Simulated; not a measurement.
# ZnCdSeS: 7 runs along one coordinate

System: ZnCdSeS (P3m1, 4 atoms in the cell).
Method: Kohn-Sham DFT of a periodic cell, LDA, all-electron LAPW, scalar-relativistic, no spin polarisation.

The 7 runs differ only in the geometry, by an even scaling of the cell at fixed fractional positions. The structure derives from a Materials Project entry.

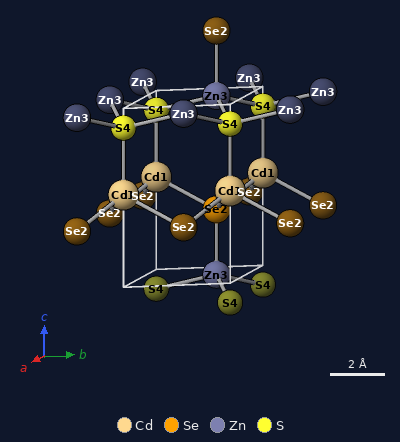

Figure 1. The structure of run 4 (ball-and-stick view of the cell of the calculation, seen slightly off an axis; neighbours outside the cell are drawn fainter; atoms are numbered from 1 in the order of the input). An atom can appear more than once, as a periodic image.

## Input of run 4
```yaml
crystal:
  lattice:
    - [4.1075228786, 0.0, 0.0]
    - [-2.0537614393, 3.5572191595, 0.0]
    - [0.0, 0.0, 6.827649]
  atoms:
    - { symbol: Cd, position: [0.0, 0.0, 0.51697] }
    - { symbol: Se, position: [0.3333333333, 0.6666666667, 0.353565] }
    - { symbol: Zn, position: [0.3333333333, 0.6666666667, 0.989503] }
    - { symbol: S, position: [0.0, 0.0, 0.891962] }
kpoints:
  mp_grid: { grid: [8, 8, 4] }
scf:
  occupations: { method: fermi_dirac, width: 0.05 }
hamiltonian:
  xc: lda
  pseudopotentials: { kind: all_electron, lapw: { basis_error: 0.002 } }
output:
  forces: true
  stress: true
  eigenvalues: true
```

Command:
```bash
dft run input.yaml --threads 2 --pin off --max-ram 6144MiB --backend cpu --events-out ev --progress --plain --runs-dir out
```

Lattice vectors (Å) and fractional positions of run 4:
```
   4.107523    0.000000    0.000000
  -2.053761    3.557219    0.000000
   0.000000    0.000000    6.827649
Cd  0.000000  0.000000  0.516970
Se  0.333333  0.666667  0.353565
Zn  0.333333  0.666667  0.989503
S   0.000000  0.000000  0.891962
```

Run 6 differs from it as follows:
```diff
-    - [4.1075228786, 0.0, 0.0]
-    - [-2.0537614393, 3.5572191595, 0.0]
-    - [0.0, 0.0, 6.827649]
+    - [4.1615754309, 0.0, 0.0]
+    - [-2.0807877154, 3.6040300429, 0.0]
+    - [0.0, 0.0, 6.9174967903]
```

## Results, with one run withheld

```tsv
run	volume per atom (Å³)	free energy per atom, from the lowest run given (meV)	pressure (GPa)	gap on the mesh (eV)
1	23.444	0.00	−2.19	0.51
2	23.943	8.72	−3.38	0.45
3	24.442	20.93	−4.43	0.40
4	24.940	36.20	−5.35	0.34
5	25.439	54.17	−6.17	0.29
6	25.938	?	?	?
7	26.437	96.99	−7.52	0.19
```

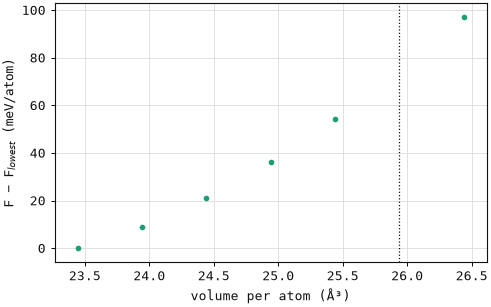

Figure 2. Free energy per atom of the runs given; the dotted line marks run 6.

What should run 6 give?

A cubic polynomial in V^(−2/3) (the Birch–Murnaghan form), fitted to the 6 runs given, misses them by at most 0.01 meV per atom. With x = V^(−2/3) − 0.11777 Å⁻², it reads F = 29.806 − 9850.4 x + 6.7128e+05 x² + 2.2493e+06 x³ (meV per atom). At run 6 it gives 74.54 meV per atom, and the run itself gives 74.53. The slope of the fit gives a pressure −dF/dV of −6.89 GPa there, and the run prints −6.89 GPa. The fit has no minimum inside this range. The gap on the mesh goes, without turning, from 0.51 eV in run 1 to 0.19 eV in run 7; run 6 has 0.24 eV. These are gaps of this functional on this mesh, which can miss the band edges; they aren't the measured gap.

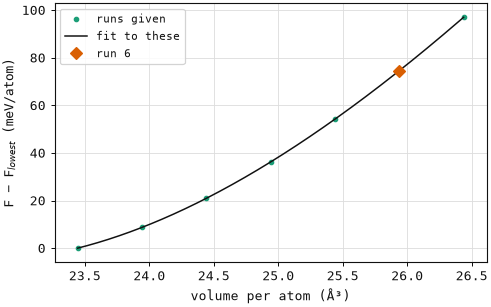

Figure 3. The fit and the withheld run.

## Output, shortened to warnings, some set-up lines, iterations and results (run 6)
```
Basis set: ecut = 267.93593750135284 eV, 1051 PW (Γ), exchange–correlation at level 2
Symmetry: 6 space group operations
k-points: 35 of 256 (time reversal used)
Initial density: superposition of atomic densities (chi_scale 0.1, normalization cell, long waves kept (reshape's long-wave potential 0.18 eV rms))
[...]
SCF iter   1: F=—  HF=-277772.513002 eV  |F-HF|=—  |Δ(HF+E_count)|=         —  Δρ=3.16e-2  dr2=2.13e0  ethr=2.73e-3  ⟨swp⟩=2.0  Hψ=10483  notcnv=0
SCF iter   2: F=—  HF=-277771.793879 eV  |F-HF|=—  |Δ(HF+E_count)|=   7.19e-1  Δρ=1.35e-2  dr2=3.55e-1  ethr=2.73e-3  ⟨swp⟩=2.2  Hψ=5014  notcnv=0
SCF iter   3: F=—  HF=-277771.722742 eV  |F-HF|=—  |Δ(HF+E_count)|=   7.11e-2  Δρ=8.56e-3  dr2=1.45e-1  ethr=4.55e-4  ⟨swp⟩=2.0  Hψ=4997  notcnv=0
SCF iter   4: F=—  HF=-277771.659385 eV  |F-HF|=—  |Δ(HF+E_count)|=         —  Δρ=3.78e-3  dr2=2.53e-2  ethr=1.86e-4  ⟨swp⟩=2.0  Hψ=4999  notcnv=0
SCF iter   5: F=—  HF=-277771.652721 eV  |F-HF|=—  |Δ(HF+E_count)|=   6.66e-3  Δρ=1.13e-3  dr2=1.93e-3  ethr=2.48e-6  ⟨swp⟩=2.0  Hψ=8089  notcnv=0
SCF iter   6: F=—  HF=-277771.651859 eV  |F-HF|=—  |Δ(HF+E_count)|=   8.62e-4  Δρ=4.29e-4  dr2=2.63e-4  ethr=2.48e-6  ⟨swp⟩=2.3  Hψ=4739  notcnv=0
SCF iter   7: F=—  HF=-277771.651912 eV  |F-HF|=—  |Δ(HF+E_count)|=   5.28e-5  Δρ=2.35e-4  dr2=8.71e-5  ethr=3.37e-7  ⟨swp⟩=2.0  Hψ=4726  notcnv=0
SCF iter   8: F=—  HF=-277771.651955 eV  |F-HF|=—  |Δ(HF+E_count)|=   4.36e-5  Δρ=6.28e-5  dr2=9.11e-6  ethr=1.12e-7  ⟨swp⟩=2.8  Hψ=4768  notcnv=0
SCF iter   9: F=—  HF=-277771.651960 eV  |F-HF|=—  |Δ(HF+E_count)|=   4.75e-6  Δρ=1.45e-5  dr2=4.79e-7  ethr=1.17e-8  ⟨swp⟩=3.0  Hψ=4872  notcnv=0
SCF iter  10: F=—  HF=-277771.651960 eV  |F-HF|=—  |Δ(HF+E_count)|=   1.77e-7  Δρ=9.76e-6  dr2=1.58e-7  ethr=6.14e-10  ⟨swp⟩=2.2  Hψ=4739  notcnv=0
SCF iter  11: F=-277771.651960 eV  HF=-277771.651960 eV  |F-HF|=2.79e-8  |Δ(HF+E_count)|=   5.30e-8  Δρ=4.02e-6  dr2=3.33e-8  ethr=2.02e-10  ⟨swp⟩=2.0  Hψ=4727  notcnv=0
SCF 1 converged in 11 iterations: F = -277771.651960 eV  dr2 = 3.33e-8
the search or the solves at the SCF's close seem to have found levels that the self-consistency loop had missed (the run counts 1). By its estimate they hold under 1e-12 electrons; where the run keeps them, the occupations were computed again with them
SCF converged after 11 iterations
Free energy (F): -277771.651960 eV
Harris-Foulkes:  -277771.651960 eV  (|F-HF|=2.79e-8)
Internal energy: -277771.651435 eV  (E = F + TS)
E sigma→0 (E₀):  -277771.651697 eV
Entropy (-TS):   -0.000525 eV (-0.131 meV/atom)
Fermi energy:    6.850192 eV
--- Per-component energies (eV) ---
  E_band       = -4061.106699
  E_kinetic    = 287406.860094
  E_xc         = -8918.194596
  E_electrostatic = -556260.316933  (all electrons and nuclei)
  E_smearing   = -0.000525  (= −TS)
  E_closure    = 0.000000  (closes the sum)
  E_atoms      = -277757.336760  (free atoms, spherical and without spin; not in F)
  Σ components = -277771.651960   (vs F -277771.651960, Δ=0.00e0)
  Basis errors (estimates in eV, not in F): energy 6.6e-4 per atom: plane waves 6.0e-4 (3.6e-4 summed), levels above the bands 5.4e-69, relativity 2.6e-9, radial functions 5.7e-5, core shells 1.5e-6; eigenvalues (radial functions only) 4.4e-6; not estimated: angular momenta, meshes, grids; target …
--- Forces (eV/Å), atoms counted from 1 ---
  atom   1  Cd    -0.00000000     0.00000000    -0.15044846
  atom   2  Se    -0.00000000    -0.00000000     0.14367613
  atom   3  Zn     0.00000000    -0.00000000     0.13519051
  atom   4  S      0.00000000     0.00000000    -0.12840970
  max |Σ_I F_I| component: 8.48e-6 eV/Å
--- Stress (GPa, compression-positive) ---
       -6.770682      -0.000000      -0.000000
       -0.000000      -6.770682      -0.000000
       -0.000000      -0.000000      -7.117797
  P = ⅓ Tr σ = -6.8864 GPa (-68.864 kbar)
```

Cost: 7 timed runs behind this (LDA single point; inputs of 4 atoms) took 39 to 90 s of wall time each (median 45 s), on 2 threads of Intel Xeon Platinum 8488C (Sapphire Rapids). The hosts were shared, so the times are rough. The program was a development build.
